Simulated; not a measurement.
## MgTe: a changed input and its effect

System: MgTe (2 atoms in the cell).
Method of run A: DFT, PBE with spin-orbit coupling, plane waves, PAW.

The structure derives from a Materials Project entry. The geometry comes from this level: r2SCAN. Text and figures count atoms from 1; the logs count them from 0 in places.

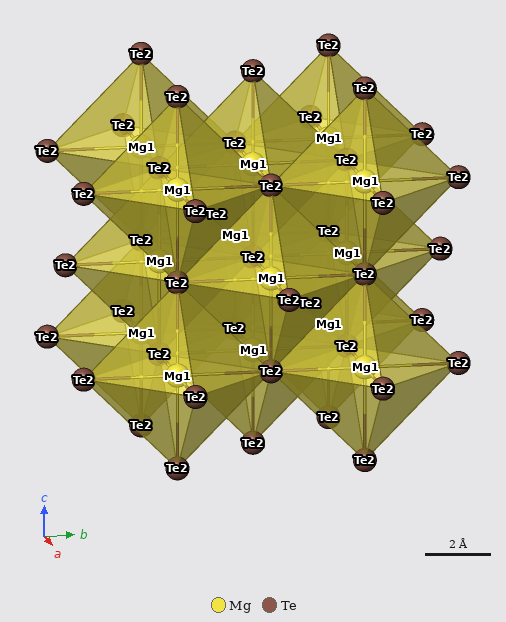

Fig. 1: The structure (polyhedral view of the cell 4 times as large as that of the calculation, set on its symmetry axes, seen slightly off an axis; polyhedra are completed across the faces of the cell; atoms are numbered from 1 in the order of the input).

Input, run A:
```yaml
crystal:
  lattice:
    - [0.0, 2.9754143515, 2.9754143515]
    - [2.9754143515, 0.0, 2.9754143515]
    - [2.9754143515, 2.9754143515, 0.0]
  atoms:
    - { symbol: Mg, position: [0.0, 0.0, 0.0] }
    - { symbol: Te, position: [0.5, 0.5, 0.5] }
kpoints:
  mp_grid: { grid: [8, 8, 8] }
  band_path:
    path:
      - [0.0, 0.0, 0.0]
      - [0.5, 0.0, 0.5]
      - [0.625, 0.25, 0.625]
      - [0.375, 0.375, 0.75]
      - [0.5, 0.5, 0.5]
      - [0.5, 0.25, 0.75]
      - [-0.070312, 0.0, 0.070313]
      - [0.0, 0.5, 0.5]
    npoints: 1
hamiltonian:
  xc: pbe
scf:
  occupations: { method: fermi_dirac, width: 0.02 }
  n_extra_bands: 8
magnetization:
  noncollinear: true
  spin_orbit: true
output:
  forces: true
  stress: true
  eigenvalues: true
```

Launched with:
```bash
dft run input.yaml --threads 2 --pin off --max-ram 2211MiB --backend cpu --events-out ev --progress --plain --runs-dir out
```

Hardware: 2 threads of Arm Neoverse N1, 16 GiB of memory available, shared host.

Output, shortened to warnings, some set-up lines, iterations and results (run A):
```
Basis set: ecut = 420 eV, 965 PW (Γ), exchange–correlation on 60×60×60 points (8 copies of the dense FFT grid, shifted against one another)
Symmetry: 48 space group operations + 48 with time reversal
k-points: 29 of 512
Initial density: superposition of atomic densities (chi_scale 0.1, normalization cell, long waves kept (reshape's long-wave potential 0.00 eV rms))
[...]
SCF iter   1: F=—  HF=-8908.148191 eV  |F-HF|=—  |Δ(HF+E_count)|=         —  Δρ=2.81e-2  dr2=2.23e-1  dr2_m=0.00e0 (ungated)  ethr=3.10e-3  |M|=0.00e0 ∫|m|=0.00e0 μB  …
SCF iter   2: F=—  HF=-8908.128761 eV  |F-HF|=—  |Δ(HF+E_count)|=   1.94e-2  Δρ=2.02e-2  dr2=1.20e-1  dr2_m=0.00e0 (ungated)  ethr=8.59e-4  |M|=0.00e0 ∫|m|=0.00e0 μB  …
SCF iter   3: F=—  HF=-8908.136637 eV  |F-HF|=—  |Δ(HF+E_count)|=   7.88e-3  Δρ=3.76e-3  dr2=7.65e-3  dr2_m=0.00e0 (ungated)  ethr=4.62e-4  |M|=0.00e0 ∫|m|=0.00e0 μB  …
SCF iter   4: F=—  HF=-8908.139078 eV  |F-HF|=—  |Δ(HF+E_count)|=   2.44e-3  Δρ=1.13e-3  dr2=9.45e-4  dr2_m=0.00e0 (ungated)  ethr=2.94e-5  |M|=0.00e0 ∫|m|=0.00e0 μB  …
SCF iter   5: F=—  HF=-8908.139215 eV  |F-HF|=—  |Δ(HF+E_count)|=   1.36e-4  Δρ=4.56e-4  dr2=2.02e-4  dr2_m=0.00e0 (ungated)  ethr=3.64e-6  |M|=0.00e0 ∫|m|=0.00e0 μB  …
SCF iter   6: F=—  HF=-8908.139205 eV  |F-HF|=—  |Δ(HF+E_count)|=   9.48e-6  Δρ=1.18e-4  dr2=8.66e-6  dr2_m=0.00e0 (ungated)  ethr=7.78e-7  |M|=0.00e0 ∫|m|=0.00e0 μB  …
SCF iter   7: F=—  HF=-8908.139210 eV  |F-HF|=—  |Δ(HF+E_count)|=   4.21e-6  Δρ=2.42e-5  dr2=3.40e-7  dr2_m=0.00e0 (ungated)  ethr=3.33e-8  |M|=0.00e0 ∫|m|=0.00e0 μB  …
SCF iter   8: F=-8908.139210 eV  HF=-8908.139210 eV  |F-HF|=1.30e-8  |Δ(HF+E_count)|=   2.34e-7  Δρ=4.58e-6  dr2=1.32e-8  dr2_m=0.00e0 (ungated)  ethr=3.85e-10  |M|=0.00e0 …
SCF 1 converged in 8 iterations: F = -8908.139210 eV  dr2 = 1.32e-8
NSCF: frozen V_eff on 8 k-points
SCF converged after 8 iterations
Magnetization: |M| = 0.0000 μB,  M = (+0.0000, +0.0000, +0.0000) μB
Absolute magnetization: 0.0000 μB (∫|m|)
  site 0: m = (+0.0000, +0.0000, +0.0000) μB, |m| = 0.0000 μB  (R = 1.23 Å)
  site 1: m = (+0.0000, +0.0000, +0.0000) μB, |m| = 0.0000 μB  (R = 1.23 Å)
Free energy (F): -8908.139210 eV
Harris-Foulkes:  -8908.139210 eV  (|F-HF|=1.30e-8)
Internal energy: -8908.139181 eV  (E = F + TS)
E sigma→0 (E₀):  -8908.139195 eV
Entropy (-TS):   -0.000029 eV (-0.015 meV/atom)
Fermi energy:    8.019149 eV
--- Per-component energies (eV) ---
  E_band       = -600.982835
  E_kinetic    = 257.425116
  E_local      = -2792.483156  (includes V_loc(G=0)·N_el)
  E_nonlocal   = -213.951678
  E_hartree    = 1350.498171
  E_xc         = -153.905697
  E_vxc        = -142.386139  (∫ρ·V_xc dr)
  E_paw        = -4959.028365  (= ΣΔE_a)
  E_vpaw       = -410.585473  (= ΣTr[D̂ρ^β])
  E_aug_tail   = -0.000169  (compensation charges beyond the density's cutoff)
  E_ewald      = -2396.693403
  E_smearing   = -0.000029  (= −TS)
  E_closure    = -0.000000  (closes the sum)
  Σ components = -8908.139210   (vs F -8908.139210, Δ=0.00e0)
--- Forces (eV/Å), atoms counted from 1 ---
  atom   1  Mg    -0.00000000     0.00000000    -0.00000000
  atom   2  Te     0.00000000    -0.00000000    -0.00000000
  max |Σ_I F_I| component: 3.45e-29 eV/Å
--- Stress (GPa, compression-positive) ---
        0.634503      -0.000000       0.000000
        0.000000       0.634503      -0.000000
        0.000000       0.000000       0.634503
  P = ⅓ Tr σ = 0.6345 GPa (6.345 kbar)
```

The input of run B differs as follows (lines with − go, lines with + come):
```diff
-  mp_grid: { grid: [8, 8, 8] }
+  mp_grid: { grid: [4, 4, 4] }
-  xc: pbe
+  xc: hse06
-  forces: true
-  stress: true
```

Predict how the results change.

The total energies belong to different methods, so their difference says nothing on which is more stable or more accurate. The gap on the mesh goes from 0.17 to 0.76 eV. The functional changes from PBE to HSE06. The SCF takes 15 iterations against 8. The irreducible k-points go from 29 to 8. On the same kind of shared host run B took about 17 times as long.

Output, shortened to warnings, some set-up lines, iterations and results (run B):
```
Basis set: ecut = 420 eV, 965 PW (Γ)
Symmetry: 48 space group operations + 48 with time reversal
k-points: 8 of 64
Initial density: superposition of atomic densities (chi_scale 0.1, normalization cell, long waves kept (reshape's long-wave potential 0.00 eV rms))
[...]
SCF iter   1: F=—  HF=-8908.045682 eV  |F-HF|=—  |Δ(HF+E_count)|=         —  Δρ=2.81e-2  dr2=2.25e-1  dr2_m=0.00e0 (ungated)  ethr=8.84e-4  |M|=0.00e0 ∫|m|=0.00e0 μB  …
SCF iter   2: F=—  HF=-8908.026511 eV  |F-HF|=—  |Δ(HF+E_count)|=   1.92e-2  Δρ=2.06e-2  dr2=1.25e-1  dr2_m=0.00e0 (ungated)  ethr=8.67e-4  |M|=0.00e0 ∫|m|=0.00e0 μB  …
SCF iter   3: F=—  HF=-8908.038565 eV  |F-HF|=—  |Δ(HF+E_count)|=   1.21e-2  Δρ=3.98e-3  dr2=8.47e-3  dr2_m=0.00e0 (ungated)  ethr=3.19e-5  |M|=0.00e0 ∫|m|=0.00e0 μB  …
SCF iter   4: F=—  HF=-8908.042466 eV  |F-HF|=—  |Δ(HF+E_count)|=   3.90e-3  Δρ=1.02e-3  dr2=1.01e-3  dr2_m=0.00e0 (ungated)  ethr=3.19e-5  |M|=0.00e0 ∫|m|=0.00e0 μB  …
SCF iter   5: F=—  HF=-8908.042559 eV  |F-HF|=—  |Δ(HF+E_count)|=   9.37e-5  Δρ=2.38e-4  dr2=2.91e-5  dr2_m=0.00e0 (ungated)  ethr=3.87e-6  |M|=0.00e0 ∫|m|=0.00e0 μB  …
[... 8 lines ...]
SCF 2 stopped early in 5 iterations: F = -8908.169314 eV  dr2 = 3.28e-6
SCF iter   1: F=—  HF=-8908.169358 eV  |F-HF|=—  |Δ(HF+E_count)|=         —  Δρ=3.43e-5  dr2=1.18e-6  dr2_m=0.00e0 (ungated)  ethr=1.37e-6  |M|=0.00e0 ∫|m|=0.00e0 μB  …
SCF iter   2: F=—  HF=-8908.169358 eV  |F-HF|=—  |Δ(HF+E_count)|=   3.80e-7  Δρ=1.70e-5  dr2=2.44e-7  dr2_m=0.00e0 (ungated)  ethr=4.28e-9  |M|=0.00e0 ∫|m|=0.00e0 μB  …
SCF iter   3: F=-8908.169358 eV  HF=-8908.169358 eV  |F-HF|=2.26e-8  |Δ(HF+E_count)|=   1.05e-7  Δρ=1.23e-5  dr2=3.14e-8  dr2_m=0.00e0 (ungated)  ethr=8.31e-10  |M|=0.00e0 …
SCF 3 converged in 3 iterations: F = -8908.169358 eV  dr2 = 3.14e-8
hybrid outer 2: dexx = +5.034e-7 eV, tail = 9.34e-8 eV, Δε = 4.21e-3 eV (about 3.65e-4 eV left of the loop's levels)
NSCF: frozen V_eff on 8 k-points
hybrid SCF converged: 2 outer / 8 inner (+7 warm-up), last move |dexx| = 5.03e-7 eV, tail = 9.34e-8 eV
Magnetization: |M| = 0.0000 μB,  M = (+0.0000, +0.0000, +0.0000) μB
Absolute magnetization: 0.0000 μB (∫|m|)
  site 0: m = (+0.0000, +0.0000, +0.0000) μB, |m| = 0.0000 μB  (R = 1.23 Å)
  site 1: m = (+0.0000, +0.0000, +0.0000) μB, |m| = 0.0000 μB  (R = 1.23 Å)
Free energy (F): -8908.169358 eV
Frozen-core exchange: fock
Harris-Foulkes:  -8908.169358 eV  (|F-HF|=2.26e-8)
Internal energy: -8908.169358 eV  (E = F + TS)
E sigma→0 (E₀):  -8908.169358 eV
Fermi energy:    7.900209 eV
--- Per-component energies (eV) ---
  E_band       = -668.549417
  E_kinetic    = 257.637070
  E_local      = -2791.705317  (includes V_loc(G=0)·N_el)
  E_nonlocal   = -216.025177
  E_hartree    = 1351.950475
  E_xc         = -124.629496
  E_vxc        = -115.023001  (∫ρ·V_xc dr)
  E_exx        = -96.626164  (= α·E_x^exact, valence–valence)
  E_paw        = -4891.867921  (= ΣΔE_a)
  E_vpaw       = -314.080037  (= ΣTr[D̂ρ^β])
  E_aug_tail   = -0.000173  (compensation charges beyond the density's cutoff)
  E_ewald      = -2396.693403
  E_core_change = -0.209252  (= ΣΔE_core)
  E_smearing   = -0.000000  (= −TS)
  E_closure    = -0.000000  (closes the sum)
  Σ components = -8908.169358   (vs F -8908.169358, Δ=1.82e-12)
```

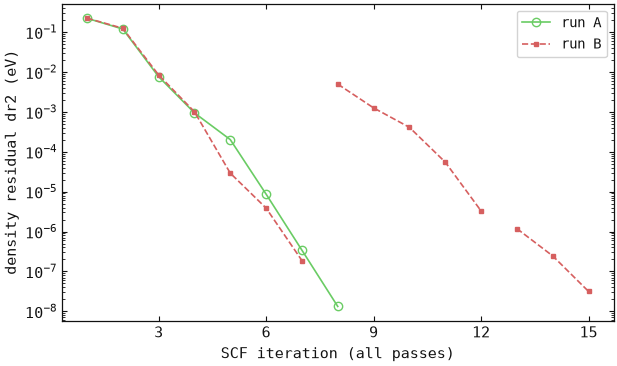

Fig. 2: Convergence of the two runs: density residual dr2 against the SCF iteration. A break in a curve parts two SCF passes. Run A takes 8 iterations in all, and run B takes 15.

The two runs side by side:

| quantity | run A | run B |
| --- | --- | --- |
| outcome | converged | converged |
| free energy per atom (eV) | −4454.0696 | −4454.0847 |
| gap on the mesh (eV) | 0.17 | 0.76 |
| net moment of the cell (μB) | 0.00 | 0.00 |
| absolute moment of the cell (μB) | 0.00 | 0.00 |
| pressure (GPa) | 0.63 | – |
| largest force (eV/Å) | 0.000 | – |
| SCF iterations | 8 | 15 |
| irreducible k-points | 29 | 8 |
| plane waves at Γ | 965 | 965 |
| wall time (shared host) | 10 s | 2.9 min |
